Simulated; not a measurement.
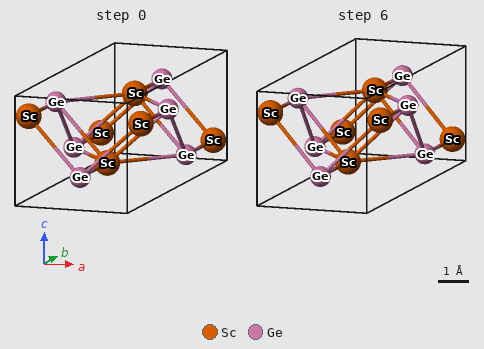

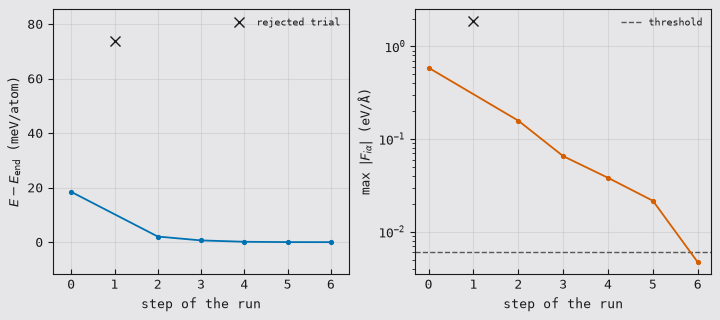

First and last geometry of a relaxation of solid ScGe (set up in Cmcm) (coarse preliminary run), with the history of the run. Style: ball-and-stick. Shown: the conventional cell (2 times the calculation's cell), slightly off an axis. Lengths and directions refer to the drawn axes.

Case: input drawn at random.

Theory: DFT PBE, scalar-relativistic, plane waves, PAW. Set-up: plane-wave cutoff 420 eV; k-point mesh 2 × 2 × 2; occupations gaussian; smearing width 0.1 eV; no spin polarisation; cell and atoms relaxed; force threshold 0.006 eV/Å; at most 10 steps.

Q: What do the curves and the structures tell?

A: The run was cut off at its time limit before it had confirmed the relaxation, so the last structure need not be the relaxed one. Over 5 accepted moves (6 points after the start) the energy falls by 18.4 meV per atom. The largest force component goes from 0.59 to 0.0047 eV/Å. The pressure goes from 0.60 to −0.01 GPa. The line search rejected the trial step at point 1 of the run, counted from 0. The largest moves relative to the cell, 0.044 Å, are those of Ge atoms. Largest moves by element: Ge 0.044 Å, Sc 0.022 Å. The volume changes by +1.2 %, with a 4.010 → 3.926 Å (−2.1 %), b 10.102 → 10.014 Å (−0.9 %), c 3.775 → 3.935 Å (+4.2 %). Some distances before and after: Ge–Sc 3.042 → 2.950 Å, Ge–Sc 2.763 → 2.806 Å, Ge–Sc 2.795 → 2.824 Å, Ge–Ge 2.614 → 2.603 Å. The space group stays Cmcm (No. 63).

```json
{"step": "0", "E − E(0), meV/atom": "0.00", "largest force component, eV/Å": "0.5884", "pressure, GPa": "0.60", "volume, Å³/atom": "19.113", "note": ""}
{"step": "1", "E − E(0), meV/atom": "55.36", "largest force component, eV/Å": "1.8893", "pressure, GPa": "2.45", "volume, Å³/atom": "19.327", "note": "rejected"}
{"step": "2", "E − E(0), meV/atom": "-16.39", "largest force component, eV/Å": "0.1580", "pressure, GPa": "0.08", "volume, Å³/atom": "19.295", "note": ""}
{"step": "3", "E − E(0), meV/atom": "-17.81", "largest force component, eV/Å": "0.0654", "pressure, GPa": "0.13", "volume, Å³/atom": "19.306", "note": ""}
{"step": "4", "E − E(0), meV/atom": "-18.31", "largest force component, eV/Å": "0.0382", "pressure, GPa": "0.08", "volume, Å³/atom": "19.323", "note": ""}
{"step": "5", "E − E(0), meV/atom": "-18.43", "largest force component, eV/Å": "0.0216", "pressure, GPa": "0.01", "volume, Å³/atom": "19.339", "note": ""}
{"step": "6", "E − E(0), meV/atom": "-18.44", "largest force component, eV/Å": "0.0047", "pressure, GPa": "-0.01", "volume, Å³/atom": "19.341", "note": ""}
```

Run time: the PBE cell relaxation behind this (4 atoms in its input) was stopped at its time limit after 8.1 s of wall time on one thread (processor not recorded). Command: `dft run input.yaml --threads 1 --pin off --max-ram 1331MiB --backend cpu --events-out ev --progress --plain --runs-dir out`. The program was a development build.
